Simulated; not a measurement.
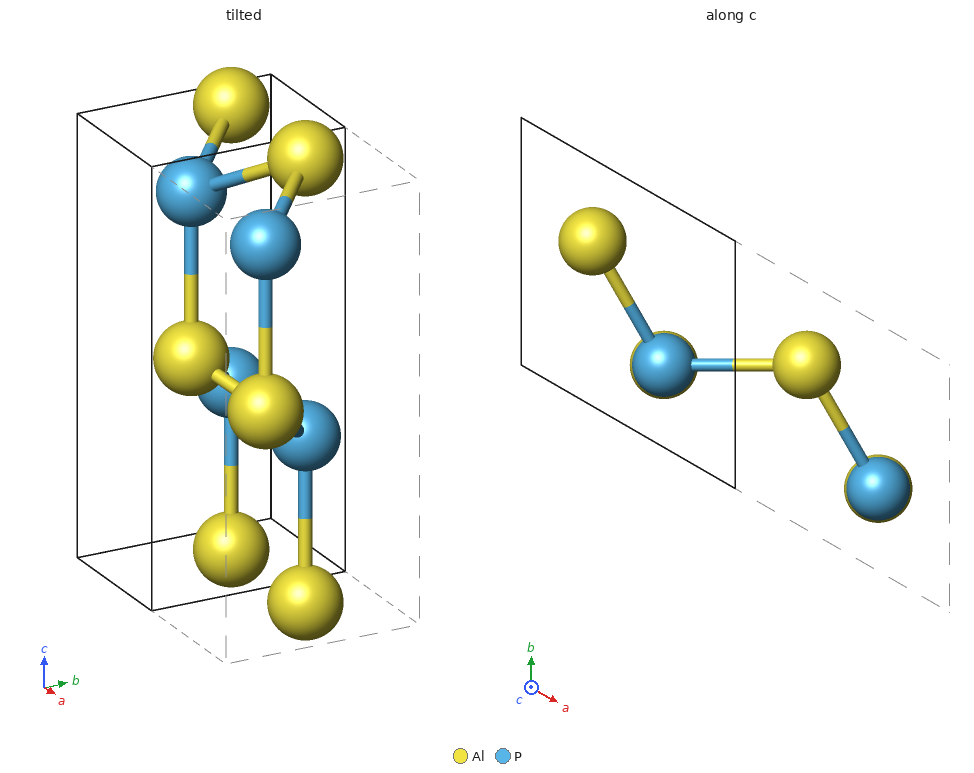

An orthographic ball-and-stick view of the structure, slightly off an axis and along the c axis. The solid box is one conventional unit cell, and 2×1×1 cells are shown.

AlP, space group P6_3mc (No. 186), a = 3.87 Å, b = 3.87 Å, c = 6.34 Å, α = 90.00°, β = 90.00°, γ = 120.00°.

The calculation used DFT, HSE06, plane waves, PAW, with a plane-wave cutoff of 420 eV, a 6×6×4 mesh of k-points, Fermi-Dirac smearing of 0.02 eV, no spin polarisation.

**Predict the gap.**

A semiconductor at this level, with a gap of 2.66 eV, indirect; the smallest direct gap is 3.21 eV.

Starting structure: a structure listed in the Materials Project. A relaxation with DFT, HSE06, plane waves, PAW gave the geometry drawn.

Time and hardware: the HSE06 relaxation behind this (4 atoms in its input) took 50 s (wall time) on 2 threads of AMD EPYC 9R45 (Zen 5). The host was shared, and the program was a development build.
